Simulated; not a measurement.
What is the Fermi surface of a CrTe₂ monolayer (space group of the slab cell P-3m1)?

The calculation's input:

```yaml
crystal:
  lattice:
    - [3.86325959, 0.0, 0.0]
    - [-1.9316298, 3.34568095, 0.0]
    - [0.0, 0.0, 16.07343433]
  atoms:
    - { symbol: Cr, position: [0.0, 0.0, 0.5], spin: 3.0 }
    - { symbol: Te, position: [0.33333333, 0.66666667, 0.40439397] }
    - { symbol: Te, position: [0.66666667, 0.33333333, 0.59560603] }
basis:
  ecutwfc: 420
kpoints:
  mp_grid: { grid: [24, 24, 1] }
hamiltonian:
  xc: pbe
scf:
  occupations: { method: gaussian, width: 0.05 }
output:
  forces: true
  eigenvalues: true
  eigenstates:
    nscf_kmesh: { grid: [48, 48, 1] }
    top_band: c6
    de_dk: true
    localisation: true
  populations: true
checkpoint:
  write: ck
  compress: false
  write_wavefunctions: false
  write_every: 100000
magnetization:
  spin_polarized: true
```

Launched as:

```sh
dft run input.yaml --threads 1 --pin off --max-ram 3072MiB --backend cpu --events-out ev --progress --plain --runs-dir out
```

The program printed:

```
Warning: RAYON_NUM_THREADS=1 ignored (pool sized by the plan → 1); use --threads N
Engine: dft, aarch64-unknown-linux-gnu
Pseudopotentials: kind: paw
Pseudopotential: Cr, paw, valence charge 14, recommended cutoff 420 eV (normal), Cr.paw
Pseudopotential: Te, paw, valence charge 16, recommended cutoff 420 eV (normal), Te.paw
Functional definition: PBE
  parameter kappa = 0.804
  parameter beta = 0.06672455060314922
  exchange = pbe_x(kappa = kappa, mu = beta*pi^2/3)
  correlation = pbe_c(beta = beta)
Crystal: 3 atoms, lattice volume = 207.753 Å³
Basis set: ecut = 420 eV, 4085 PW (Γ), exchange–correlation on 54×54×216 points (8 copies of the dense FFT grid, shifted against one another)
Bands: 30, of which v1, the nominal top of the filled ones, is band 23 counted from 1 (22 counted from 0)
Symmetry: 12 space group operations
Space group: P-3m1 (ITA 164), of the structure as read, at distance tolerance 5.9e-5 Å
Magnetic group: BNS 164.85 (UNI 1315), of the structure as read, at distance tolerance 5.9e-5 Å
k-points: 61 of 576
Non-local potential: Cr, projectors of the file, l = 0: 3, l = 1: 2, l = 2: 3, l = 3: 1
Non-local potential: Te, projectors of the file, l = 0: 2, l = 1: 2, l = 2: 2, l = 3: 2
PAW form: soft (Blöchl's): semilocal exchange-correlation on the pseudo side does not see the compensation charge
PAW one-centre angular grid: Cr, 590 points (default); XC on 64 Gauss nodes
PAW one-centre angular grid: Te, 590 points (default); XC on 64 Gauss nodes
Initial density: superposition of atomic densities (neutral atoms: chi_scale 0, normalization atom)
Starting moments: Σ|m| = 3 μB on 1 of 3 sites
Initial wavefunctions: pseudopotential atomic-orbital guess
Functional: x = pbe(κ = 0.804, μ = 0.2195149727645171), c = pbe(β = 0.06672455060314922)
SCF iter   1: F=—  HF=-17338.660912 eV  |F-HF|=—  |Δ(HF+E_count)|=         —  Δρ=3.09e-2 (↑3.09e-2 ↓1.78e-2)  dr2=4.97e0  dr2_m=1.88e-1  M=2.171 μB ∫|m|=2.834 μB  β_m=0.30  ethr=3.10e-3  ⟨swp⟩=10.0  Hψ=18949  notcnv=0
Mixer restart at iter 1: flushing history
spin=Collinear: LDOS preconditioning applied to the charge; magnetization (m = ρ↑ − ρ↓) channel mixes plain (no charge-response kernel on spin).
SCF iter   2: F=—  HF=-17338.052526 eV  |F-HF|=—  |Δ(HF+E_count)|=   6.08e-1  Δρ=1.37e-2 (↑1.25e-2 ↓1.37e-2)  dr2=1.48e0  dr2_m=4.91e-2  M=2.269 μB ∫|m|=3.083 μB  β_m=0.44  ethr=3.10e-3  ⟨swp⟩=2.7  Hψ=6401  notcnv=0  defer=266
SCF iter   3: F=—  HF=-17338.015603 eV  |F-HF|=—  |Δ(HF+E_count)|=   3.69e-2  Δρ=7.16e-3 (↑5.83e-3 ↓7.16e-3)  dr2=3.84e-2  dr2_m=7.13e-2  M=2.371 μB ∫|m|=3.395 μB  β_m=0.72  ethr=3.10e-3  ⟨swp⟩=2.2  Hψ=4826  notcnv=0  defer=266
SCF iter   4: F=—  HF=-17338.055622 eV  |F-HF|=—  |Δ(HF+E_count)|=         —  Δρ=2.12e-3 (↑2.12e-3 ↓1.39e-3)  dr2=1.31e-2  dr2_m=2.83e-3  M=2.303 μB ∫|m|=3.570 μB  β_m=0.72  ethr=8.34e-5  ⟨swp⟩=2.5  Hψ=7830  notcnv=0  defer=275
SCF iter   5: F=—  HF=-17338.051965 eV  |F-HF|=—  |Δ(HF+E_count)|=   3.66e-3  Δρ=3.52e-4 (↑3.52e-4 ↓3.51e-4)  dr2=2.26e-3  dr2_m=9.10e-5  M=2.287 μB ∫|m|=3.584 μB  β_m=0.68  ethr=2.85e-5  ⟨swp⟩=2.0  Hψ=6577  notcnv=0  defer=276
SCF iter   6: F=—  HF=-17338.051625 eV  |F-HF|=—  |Δ(HF+E_count)|=   3.40e-4  Δρ=2.49e-4 (↑2.49e-4 ↓1.47e-4)  dr2=2.57e-4  dr2_m=5.08e-5  M=2.287 μB ∫|m|=3.588 μB  β_m=0.84  ethr=4.92e-6  ⟨swp⟩=2.6  Hψ=5917  notcnv=0  defer=276
SCF iter   7: F=—  HF=-17338.051642 eV  |F-HF|=—  |Δ(HF+E_count)|=   1.75e-5  Δρ=4.67e-5 (↑4.67e-5 ↓1.96e-5)  dr2=9.89e-6  dr2_m=1.03e-6  M=2.285 μB ∫|m|=3.591 μB  β_m=0.84  ethr=5.59e-7  ⟨swp⟩=2.0  Hψ=4715  notcnv=0  defer=276
SCF iter   8: F=—  HF=-17338.051643 eV  |F-HF|=—  |Δ(HF+E_count)|=   2.08e-7  Δρ=1.13e-5 (↑1.13e-5 ↓8.59e-6)  dr2=1.26e-6  dr2_m=7.87e-8  M=2.286 μB ∫|m|=3.591 μB  β_m=0.83  ethr=2.15e-8  ⟨swp⟩=2.0  Hψ=5991  notcnv=0  defer=276
SCF iter   9: F=—  HF=-17338.051643 eV  |F-HF|=—  |Δ(HF+E_count)|=   4.69e-8  Δρ=5.54e-6 (↑5.54e-6 ↓2.17e-6)  dr2=1.36e-7  dr2_m=1.10e-8  M=2.286 μB ∫|m|=3.591 μB  β_m=0.83  ethr=2.74e-9  ⟨swp⟩=2.0  Hψ=5938  notcnv=0  defer=276
SCF iter  10: F=—  HF=-17338.051643 eV  |F-HF|=—  |Δ(HF+E_count)|=   3.97e-8  Δρ=2.23e-6 (↑2.23e-6 ↓1.06e-6)  dr2=5.10e-9  dr2_m=4.75e-9  M=2.286 μB ∫|m|=3.591 μB  β_m=0.81  ethr=2.96e-10  ⟨swp⟩=2.1  Hψ=4715  notcnv=0  defer=276
SCF iter  11: F=—  HF=-17338.051643 eV  |F-HF|=—  |Δ(HF+E_count)|=   2.01e-9  Δρ=8.57e-7 (↑8.57e-7 ↓2.36e-7)  dr2=1.07e-9  dr2_m=4.90e-10  M=2.286 μB ∫|m|=3.591 μB  β_m=0.90  ethr=1.11e-11  ⟨swp⟩=2.0  Hψ=4763  notcnv=0  defer=276
SCF iter  12: F=—  HF=-17338.051643 eV  |F-HF|=—  |Δ(HF+E_count)|=  1.42e-10  Δρ=5.38e-8 (↑5.34e-8 ↓5.38e-8)  dr2=6.14e-12  dr2_m=3.85e-12  M=2.286 μB ∫|m|=3.591 μB  β_m=0.90  ethr=2.33e-12  ⟨swp⟩=2.0  Hψ=6352  notcnv=0  defer=276
SCF iter  13: F=-17338.051643 eV  HF=-17338.051643 eV  |F-HF|=3.64e-12  |Δ(HF+E_count)|=   1.36e-8  Δρ=1.29e-8 (↑1.29e-8 ↓6.93e-9)  dr2=2.89e-13  dr2_m=1.38e-13  M=2.286 μB ∫|m|=3.591 μB  ethr=1.00e-12  ⟨swp⟩=12.7  Hψ=20000  notcnv=0
SCF 1 converged in 13 iterations: F = -17338.051643 eV  dr2 = 2.89e-13
  greatest PAW one-centre occupation: 1.000 electrons in one spin orbital (limit 2), on the Cr atom at site 0 (counted from 0), in its partial waves of l = 0
NSCF: frozen V_eff on 217 k-points
SCF converged after 13 iterations
Magnetization: 2.2857 μB (24.1428 up, 21.8572 down)
Absolute magnetization: 3.5947 μB (∫|ρ↑−ρ↓|, with the PAW one-centre terms)
Spin contamination: 0.3797 ħ² per cell (⟨S²⟩ above its minimum at these occupations)
Per-site moments (μB) at R_I (Å): [(2.7062782314002987, 1.1172907094254827), (-0.18544942834696068, 1.1172907094254827), (-0.18544942834696101, 1.117290709425483)]
Free energy (F): -17338.051643 eV
Harris-Foulkes:  -17338.051643 eV  (|F-HF|=3.64e-12)
Internal energy: -17338.047905 eV  (E = F + TS)
E sigma→0 (E₀):  -17338.049774 eV
Entropy (-TS):   -0.003738 eV (-1.246 meV/atom)
Fermi energy:    0.436214 eV
--- Per-component energies (eV) ---
  E_band       = -1167.304261
  E_kinetic    = 701.658861
  E_local      = -23660.289895  (includes V_loc(G=0)·N_el)
  E_nonlocal   = -537.735517
  E_hartree    = 11858.302358
  E_xc         = -386.181442
  E_vxc        = -383.541291  (∫ρ·V_xc dr)
  E_paw        = -10522.967836  (= ΣΔE_a)
  E_vpaw       = -1004.001173  (= ΣTr[D̂ρ^β])
  E_aug_tail   = -0.000007  (compensation charges beyond the density's cutoff)
  E_ewald      = 5209.165572
  E_smearing   = -0.003738  (= −TS)
  E_closure    = 0.000000  (closes the sum)
  Σ components = -17338.051643   (vs F -17338.051643, Δ=0.00e0)
--- Forces (eV/Å), atoms counted from 1 ---
  atom   1  Cr    -0.00000000     0.00000000     0.00000000
  atom   2  Te    -0.00000000     0.00000000    -0.17697945
  atom   3  Te     0.00000000    -0.00000000     0.17697945
  max |Σ_I F_I| component: 5.78e-19 eV/Å
--- Band table (eV; the first three rows and the last of 122) ---
  k-point 0 ↑: bands = ["-71.8947", "-43.2638", "-43.2638", "-43.2422", "-35.7303", "-35.7303", "-35.7288", "-35.7288", "-35.6812", "-35.6812", "-35.6758", "-35.6758", "-35.6586", "-35.6571", "-11.3080", "-10.0213", "-3.4033", "-1.7914", "-1.7914", "-0.6008", "-0.6008", "-0.1199", "0.1114", "1.6230", "1.6230", "3.3506", "3.3506", "4.9325", "5.5586", "5.8963"]
  k-point 1 ↑: bands = ["-71.8947", "-43.2639", "-43.2638", "-43.2422", "-35.7303", "-35.7302", "-35.7288", "-35.7287", "-35.6812", "-35.6812", "-35.6759", "-35.6758", "-35.6585", "-35.6571", "-11.2900", "-10.0114", "-3.3847", "-1.8312", "-1.7845", "-0.6204", "-0.6151", "-0.1385", "0.1493", "1.5245", "1.6038", "3.2108", "3.3270", "4.9691", "5.6009", "6.0281"]
  k-point 2 ↑: bands = ["-71.8946", "-43.2642", "-43.2639", "-43.2422", "-35.7302", "-35.7299", "-35.7289", "-35.7284", "-35.6811", "-35.6811", "-35.6762", "-35.6759", "-35.6583", "-35.6569", "-11.2363", "-9.9822", "-3.3296", "-1.9407", "-1.7642", "-0.6881", "-0.6557", "-0.1946", "0.2472", "1.2794", "1.5449", "2.8816", "3.2657", "5.0672", "5.6780", "6.3360"]
  k-point 60 ↓: bands = ["-69.0835", "-40.5039", "-40.5039", "-40.4689", "-35.7711", "-35.7703", "-35.7703", "-35.7680", "-35.7248", "-35.7207", "-35.7207", "-35.7177", "-35.6961", "-35.6961", "-9.6637", "-9.6637", "-3.2355", "-2.8570", "-2.8570", "-1.7834", "-0.8458", "-0.8458", "2.3112", "2.6849", "2.6849", "3.2055", "3.2055", "6.1689", "7.3806", "7.3806"]
--- Löwdin populations: 3 sites ---
  site symbol       q [e]    m [muB]
     0     Cr     13.6123     2.9955
     1     Te     16.1009    -0.3667
     2     Te     16.1009    -0.3667
  spilling = 0.004042 (of n_electrons = 46.000000)
```

The calculation used an electronic-structure code, DFT PBE, scalar-relativistic, plane waves, PAW; levels and slopes on a dense k mesh at the converged density. Collinear spin polarisation. Mesh 48×48×1, interpolated with the band slopes. Cell and positions as given, without relaxation. The cell comes from a database of computed structures, not from a measurement.

Five bands cross the Fermi level. The density of states at the Fermi level is 3.1 states/eV per primitive cell.

Spin-up band 23: one hole pocket in a ring or shell around Γ (7.7 % of the zone) and the filled part inside that ring or shell, no pocket of its own (8.7 % of the zone); mean Fermi speed 1.9 × 10⁵ m/s.
Spin-up band 24: one hole closed contour centred at Γ (25 % of the zone); weight Cr (63 %) and Te (37 %).
Spin-up band 25: one hole closed contour centred at Γ (52 % of the zone); mean Fermi speed 2.8 × 10⁵ m/s; weight Cr (58 %) and Te (42 %).
Spin-down band 21: one hole pocket centred at Γ (4.0 % of the zone); mean Fermi speed 10 × 10⁵ m/s.
Spin-down band 22: one hole closed contour centred at Γ (11 % of the zone).
Weights are shares of the states' density in the atoms' Voronoi cells.
The shape of the surface of spin-up band 23 changes its kind within 0.04 eV of this level, so small parts may appear, vanish, join or separate.

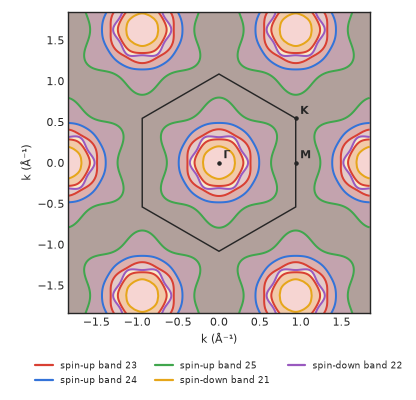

Contours mark where each band crosses the level; filled states are shaded.

The run ends with a net moment of 2.3 μB a cell, the order reached from its starting moments, not necessarily the lowest. Spin-orbit coupling is left out; with Te it can split, shift or remove sheets. Necks and pockets thinner than about two mesh steps aren't resolved, so separate pockets may in truth be joined.

The run (self-consistency and the dense mesh) took 2.6 min on 1 thread of Arm Neoverse V2 (shared host), peak memory 1.3 GiB.
